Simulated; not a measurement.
System: interstitial (added N) in AlAs.

The given structure:
```
CELL_PARAMETERS angstrom
4.04170 0.00000 0.00000
-2.02080 3.50020 0.00000
0.00000 0.00000 6.64120
ATOMIC_POSITIONS crystal
Al 0.33333 0.66667 0.00070
Al 0.66667 0.33333 0.50070
As 0.33333 0.66667 0.37530
As 0.66667 0.33333 0.87530
```

Method: charge states of a point defect in a periodic supercell, each relaxed, energies over the elements' standard states with the Fermi level at the host's valence band top, point-charge and potential alignment terms added, no band filling term, levels over that top; plane waves with PAW datasets; energies extrapolated to zero smearing. Level: PBE, allowed.

```
                   setting                                              value
   host atoms in supercell                                                 36
               wave cutoff                                             420 eV
                    k mesh                                              2×2×2
               occupations                                           Gaussian
            smearing width                                            0.01 eV
                   k shift                       (0.5, 0.5, 0.5) (mesh steps)
        start displacement                                             0.06 Å
               defect kind                                       interstitial
           removed element                                               none
             added element                                                  N
              defect place  (0, 0, 0.1786) (fraction of the host cell vector)
                  host gap                                           1.695 eV
static dielectric xx yy zz                              (11.25, 11.25, 12.03)
```

What does the calculation give for the formation energy of each charge state against the Fermi level?

The stable charge changes at 0.71 eV (0/−1) above the valence band top. Of the charges run, the lowest is 0 at the valence band top, −1 at mid-gap and −1 at the conduction band bottom, 1.70 eV higher. With the Fermi level at mid-gap the formation energy is 1.8 eV against the elements' standard states.

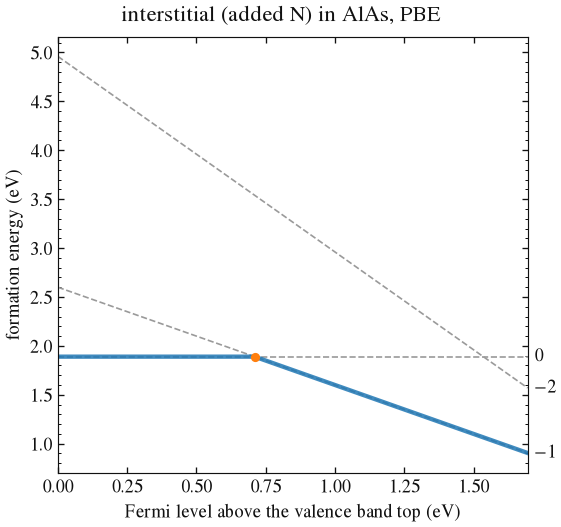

The thick line follows the lowest charge state; the axis spans the host's computed gap.

Note: a crossing between the sampled k points may be missed; bands overlap; charged cell in a neutralising background; coarse k mesh; moments loosely converged; narrow smearing for a metal; random start near the defect, other minima possible; small supercell; starting moments lost.

Wall times: PBE single point (36 atoms), 5.8 s; PBE relaxation (3 runs, 37 atoms), 3.2 to 18 min each. They ran on 4 threads of Intel Xeon 6975P-C (Granite Rapids). Launch command: `dft run input.yaml --threads 4 --pin off --max-ram 10240MiB --backend cpu --events-out ev --progress --plain --runs-dir out`. This isn't a like-for-like benchmark. The machines were shared, so the times are rough. The program was a development build.
